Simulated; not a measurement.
# Pt (P6_3/mmc) in the unnamed code: convergence with ecutfock ratio

Aim: find how far ecutfock ratio must go before the results for Pt settle, at HSE06. This setting moves, with any that are tied to it; all else stays.

Program: the unnamed code. These are calculated values, not measurements. Logs are shortened: lines on timing, memory, paths and dates and some standing lists are left out, and cuts for length are marked.

### 1 The structure

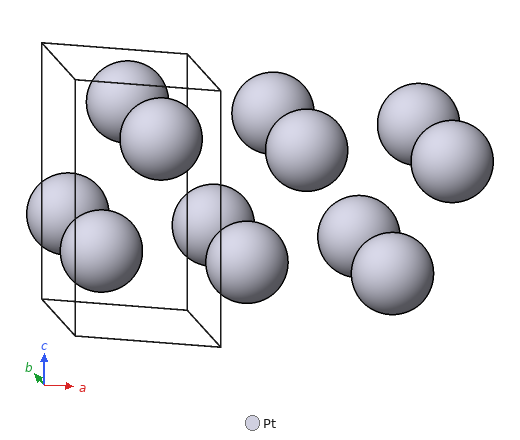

The structure, seen slightly off an axis (platinum light grey).

This isn't the form of Pt at room conditions, which is fcc.

### 2 With ecutfock ratio 1

input.yaml reads:

```yaml
crystal:
  lattice:
    - [2.7606656158, 0.0, 0.0]
    - [-1.3803328079, 2.3908065546, 0.0]
    - [0.0, 0.0, 4.792134]
  atoms:
    - { symbol: Pt, position: [0.3333333333, 0.6666666667, 0.25] }
    - { symbol: Pt, position: [0.6666666667, 0.3333333333, 0.75] }
hamiltonian:
  xc: hse06
  pseudopotentials: { kind: paw }
kpoints:
  mp_grid: { grid: [6, 6, 3] }
scf:
  occupations: { method: gaussian, width: 0.1 }
  exx: { ecutfock_ratio: 1 }
output:
  forces: true
  stress: true
  eigenvalues: true
```

Potentials or basis: unnamed-code PAW.

Launch:

```
> dft run input.yaml --threads 2 --pin off --max-ram 5632MiB --backend cpu --events-out ev --progress --plain --runs-dir out
```

Wall time 8.2 s (2 threads of Arm Neoverse V1, shared host); peak memory 0.51 GiB.

Results:

```yaml
Free_energy: -25050.0429 eV
Pressure: -10.5 GPa
Band_gap_on_the_k_mesh: none (metal or under the smearing width)
```

### 3 With ecutfock ratio 2

Edit input.yaml of step 2 so:

```diff
@@ -15,3 +15,3 @@
   occupations: { method: gaussian, width: 0.1 }
-  exx: { ecutfock_ratio: 1 }
+  exx: { ecutfock_ratio: 2 }
 output:
```

Potentials or basis: unnamed-code PAW.

Launch:

```
> dft run input.yaml --threads 2 --pin off --max-ram 5632MiB --backend cpu --events-out ev --progress --plain --runs-dir out
```

Run time: 10 s. Hardware: 2 threads of Arm Neoverse V1, shared host; peak memory 0.61 GiB.

Results:

- Free energy: -25050.3088 eV
- Pressure: -10.5 GPa
- Band gap on the k mesh: none (metal or under the smearing width)

### 4 With ecutfock ratio 3

Edit input.yaml of step 3 so:

```diff
@@ -15,3 +15,3 @@
   occupations: { method: gaussian, width: 0.1 }
-  exx: { ecutfock_ratio: 2 }
+  exx: { ecutfock_ratio: 3 }
 output:
```

Launch:

```
> dft run input.yaml --threads 2 --pin off --max-ram 5632MiB --backend cpu --events-out ev --progress --plain --runs-dir out
```

Run time: 10 s. Hardware: 2 threads of Arm Neoverse V1, shared host; peak memory 0.61 GiB.

Results (log left out):

| Item | Value |
| --- | --- |
| Free energy | -25050.3098 eV |
| Pressure | -10.5 GPa |
| Band gap on the k mesh | none (metal or under the smearing width) |

### 5 With ecutfock ratio 4

Edit input.yaml of step 4 so:

```diff
@@ -15,3 +15,3 @@
   occupations: { method: gaussian, width: 0.1 }
-  exx: { ecutfock_ratio: 3 }
+  exx: { ecutfock_ratio: 4 }
 output:
```

Potentials or basis: unnamed-code PAW.

Launch:

```
> dft run input.yaml --threads 2 --pin off --max-ram 5632MiB --backend cpu --events-out ev --progress --plain --runs-dir out
```

Log:

```text
Warning: output.stress: scf.convergence.dr2_threshold = 1e-7 eV (the SCF's general default) is looser than the 2e-10 eV advised for a printed stress (1e-10 eV for each atom of the cell: 2). What an SCF threshold leaves in a stress goes as its square root, and in the free energy as the threshold itself, and one threshold admits the most on a small cell: of the crystals measured, under no hybrid functional and no lock of the moments, on runs that ended without the residual-converged pass, on stresses that held no estimate of that error, the worst erred by over 100 MPa in a component at 1e-7 eV an atom and by under 5 at 1e-10. Set scf.convergence.dr2_threshold to 2e-10 eV or tighter. The threshold is an SCF's pass mark: one that does not reach it within its budget of iterations ends unconverged, or closes short of it on a stop that the run arms, and scf.convergence.dr2_threshold's page says what that costs each kind of run
Warning: output.stress: scf.exx.energy_threshold = 1e-6 eV is looser than the 2e-8 eV advised for a stress under a hybrid functional (1e-8 eV for each atom of the cell: 2). Every SCF of the exchange loop can meet its threshold on dr2 while the loop round them stops early: no threshold on dr2 bounds what that leaves in the stress. Set scf.exx.energy_threshold to 2e-8 eV or tighter. The threshold is the loop's pass mark: a loop that does not reach it within its budget of cycles ends unconverged, and scf.exx.energy_threshold's page has the law
Warning: RAYON_NUM_THREADS=2 ignored (pool sized by the plan → 2); use --threads N
Engine: dft, aarch64-unknown-linux-gnu
Pseudopotentials: kind: paw
Pseudopotential: Pt, paw, valence charge 18, recommended cutoff 420 eV (normal), Pt.paw
Functional definition: HSE06
  parameter a = 0.25
  parameter omega = 0.11/bohr
  exchange = pbe_x - a*pbe_x_sr(omega) + a*exact_x_sr(omega)
  correlation = pbe_c
Crystal: 2 atoms, lattice volume = 31.629 Å³
Basis set: ecut = 420 eV, 623 PW (Γ), exchange–correlation on 40×40×72 points (8 copies of the dense FFT grid, shifted against one another)
Bands: 22, of which v1, the nominal top of the filled ones, is band 18 counted from 1 (17 counted from 0)
Symmetry: 24 space group operations
Space group: P63/mmc (ITA 194), of the structure as read, at distance tolerance 3.2e-5 Å
k-points: 14 of 108
Non-local potential: Pt, projectors of the file, l = 0: 3, l = 1: 2, l = 2: 2, l = 3: 1
PAW form: soft (Blöchl's): semilocal exchange-correlation on the pseudo side does not see the compensation charge
PAW frozen core: Pt, regenerated for the run's functional, and the local potential with it (the file was generated under x = pbe(κ = 0.804, μ = 0.2195149727645171), c = pbe(β = 0.06672455060314922))
PAW one-centre angular grid: Pt, 590 points (default); XC on 64 Gauss nodes
Initial density: superposition of atomic densities (neutral atoms: chi_scale 0, normalization atom), corrected by the library's trained network
Initial wavefunctions: pseudopotential atomic-orbital guess
Functional: x = pbe(κ = 0.804, μ = 0.2195149727645171), c = pbe(β = 0.06672455060314922), warm-up for x = pbe(κ = 0.804, μ = 0.2195149727645171) + 0.25 (exact − pbe) at short range (hse, ω = 0.20786987370883472 Å⁻¹), c = pbe(β = 0.06672455060314922); HSE06 as pw.x's `hse` composes it (authors' and Libxc's form: `xc: wpbeh`)
SCF iter   1: F=—  HF=-25046.094620 eV  |F-HF|=—  |Δ(HF+E_count)|=         —  Δρ=7.68e-3  dr2=1.18e-2  ethr=1.77e-3  ⟨swp⟩=7.2  Hψ=1203  notcnv=0
preconditioner: auto → Kerker (q_TF=auto, 2.788 Å⁻¹)  [metal: Δε(μ)=0.090 eV  Ē_g=9.004 eV  σ=0.100 eV  W_gap=0.42  n_scr=10 (ndim 8)  ℏωp=29.5 eV  f_vac=0.000  D(μ)=2.90/eV (n_scr^D=36)]
SCF iter   2: F=—  HF=-25046.093362 eV  |F-HF|=—  |Δ(HF+E_count)|=   1.26e-3  Δρ=3.66e-3  dr2=2.40e-3  ethr=3.29e-5  ⟨swp⟩=3.0  Hψ=634  notcnv=0
[... 21 lines left out ...]
Exchange kernel: α = 0.2500, screened, ω = 0.2079 Å⁻¹, Wigner–Seitz truncation, v(0) = 1030.0074 eV·Å³, q-mesh 6×6×3, nearest image of the exchange supercell L = 14.38 Å, pair-density grid 16×16×36, without the augmentation charges, whose exchange is taken in its separable form by FFT convolution over the k-point mesh, smooth part of the exact exchange by density-matrix convolution
Frozen-core exchange: fock
SCF iter   1: F=—  HF=-25050.309835 eV  |F-HF|=—  |Δ(HF+E_count)|=         —  Δρ=9.71e-5  dr2=7.67e-7  ethr=6.82e-7  ⟨swp⟩=5.4  Hψ=838  notcnv=0
preconditioner: auto → none  [insulator: Δε(μ)=0.444 eV  Ē_g=10.463 eV  σ=0.100 eV  W_gap=1.00  n_scr=10 (ndim 8)  ℏωp=29.5 eV  f_vac=0.000  D(μ)=0.02/eV (n_scr^D=0)]
SCF iter   2: F=—  HF=-25050.309835 eV  |F-HF|=—  |Δ(HF+E_count)|=   2.50e-7  Δρ=4.54e-5  dr2=1.15e-7  ethr=2.03e-9  ⟨swp⟩=3.2  Hψ=748  notcnv=0  defer=2
SCF iter   3: F=-25050.309835 eV  HF=-25050.309835 eV  |F-HF|=1.45e-9  |Δ(HF+E_count)|=   1.49e-8  Δρ=1.23e-5  dr2=8.62e-9  ethr=3.13e-10  ⟨swp⟩=3.5  Hψ=651  notcnv=0  defer=3
SCF 3 converged in 3 iterations: F = -25050.309835 eV  dr2 = 8.62e-9
  Residual-converged pass: ⟨swp⟩=3.0  Hψ=770  notcnv=0  max |occ|·‖R‖ = 2.4e-6 eV (tolerance 2.4e-6 eV)  dr2=8.51e-9  dr2_onsite=4.83e-10  max |Δocc| = 7.8e-13
hybrid outer 2: dexx = +5.772e-7 eV, tail = 5.49e-8 eV, Δε = 2.07e-3 eV (about 6.95e-5 eV left of the loop's levels)
hybrid SCF converged: 2 outer / 7 inner (+7 warm-up), last move |dexx| = 5.77e-7 eV, tail = 5.49e-8 eV
Stability not checked: this state was not tested for a lower state beside it, because the functional holds exact exchange (a hybrid, or Hartree-Fock), whose exchange loop this test does not read (fock_operator; see scf.lower_state_search)
Free energy (F): -25050.309836 eV
Frozen-core exchange: fock
Harris-Foulkes:  -25050.309836 eV  (|F-HF|=1.45e-9)
Internal energy: -25050.309758 eV  (E = F + TS)
E sigma→0 (E₀):  -25050.309797 eV
Entropy (-TS):   -0.000077 eV (-0.039 meV/atom)
Fermi energy:    21.223349 eV
--- Per-component energies (eV) ---
  E_band       = -382.306336
  E_kinetic    = 1274.141470
  E_local      = -3056.857921  (includes V_loc(G=0)·N_el)
  E_nonlocal   = 403.065015
  E_hartree    = 1132.815562
  E_xc         = -415.987044
  E_vxc        = -477.788626  (∫ρ·V_xc dr)
  E_exx        = -127.149974  (= α·E_x^exact, valence–valence)
  E_paw        = -18890.890904  (= ΣΔE_a)
  E_vpaw       = -536.199939  (= ΣTr[D̂ρ^β])
  E_aug_tail   = 0.000403  (compensation charges beyond the density's cutoff)
  E_ewald      = -5365.390779
  E_core_change = -4.055586  (= ΣΔE_core)
  E_smearing   = -0.000077  (= −TS)
  E_closure    = 0.000001  (closes the sum)
  Σ components = -25050.309836   (vs F -25050.309836, Δ=0.00e0)
--- Forces (eV/Å), atoms counted from 1 ---
  atom   1  Pt     0.00000000    -0.00000000     0.00000000
  atom   2  Pt    -0.00000000     0.00000000    -0.00000000
  max |Σ_I F_I| component: 9.25e-18 eV/Å
--- Stress (GPa, compression-positive) ---
      -11.169617       0.000000      -0.000000
        0.000000     -11.169617      -0.000000
       -0.000000      -0.000000      -9.088527
  P = ⅓ Tr σ = -10.4759 GPa (-104.759 kbar)
--- Band table (eV; the first three rows and the last of 14) ---
  k-point 0: bands = ["-81.1129", "-81.0894", "-34.1845", "-33.8407", "-33.8407", "-33.7880", "-33.7880", "-33.7656", "10.9668", "13.5955", "16.8017", "17.3848", "17.3848", "17.7695", "17.7695", "18.9323", "18.9323", "20.7887", "20.7887", "20.8033", "27.1938", "37.6934"]
  k-point 1: bands = ["-81.1071", "-81.0954", "-34.0791", "-33.8694", "-33.8280", "-33.8280", "-33.8012", "-33.8012", "11.9548", "13.4173", "16.7016", "17.3055", "17.3055", "17.5263", "17.5263", "18.0265", "19.6001", "19.6001", "20.5154", "20.5154", "31.6034", "36.3230"]
  k-point 2: bands = ["-81.1043", "-81.0836", "-34.1483", "-33.9558", "-33.9067", "-33.8741", "-33.8137", "-33.7789", "12.0391", "14.4646", "16.5887", "17.2359", "17.4582", "17.8405", "18.2558", "18.4942", "18.5935", "18.6345", "20.8950", "24.7722", "27.0953", "37.7767"]
  k-point 13: bands = ["-81.0683", "-81.0683", "-34.1756", "-34.1756", "-34.1694", "-34.1195", "-33.8896", "-33.8896", "15.6473", "15.6473", "15.7087", "16.5511", "17.2700", "17.2700", "18.3957", "19.0435", "20.9911", "20.9911", "27.7861", "27.7861", "29.8461", "30.8145"]
```

Run time: 10 s. Hardware: 2 threads of Arm Neoverse V1, shared host; peak memory 0.63 GiB.

Results:

```yaml
Free_energy: -25050.3098 eV
Pressure: -10.5 GPa
Band_gap_on_the_k_mesh: none (metal or under the smearing width)
```

### 6 The series at a glance

| ecutfock ratio | energy less the tightest run, at zero smearing (meV/atom) | SCF cycles | CPU time (s) | peak memory (GiB) |
| --- | --- | --- | --- | --- |
| 1 | 133.47 | 14 | 14 | 0.51 |
| 2 | 0.49 | 14 | 17 | 0.61 |
| 3 | 0.00 | 14 | 18 | 0.61 |
| 4 | 0.00 | 14 | 18 | 0.63 |

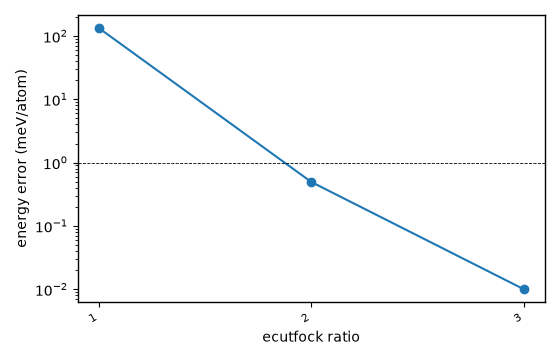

Size of the energy error against the tightest run, which is left out; errors under 0.01 meV/atom are drawn at 0.01, and the dashed line marks 1 meV/atom.

Against the tightest run, the energy stays within 1 meV/atom from 2 on. The tightest run that finished is the yardstick and may itself not be fully converged.

Caveats: all runs use coarse meshes; the PAW data sets come from PBE, with cores solved anew for the run's functional, which leaves a small shift of forces and pressure; the thresholds are loose for stress.
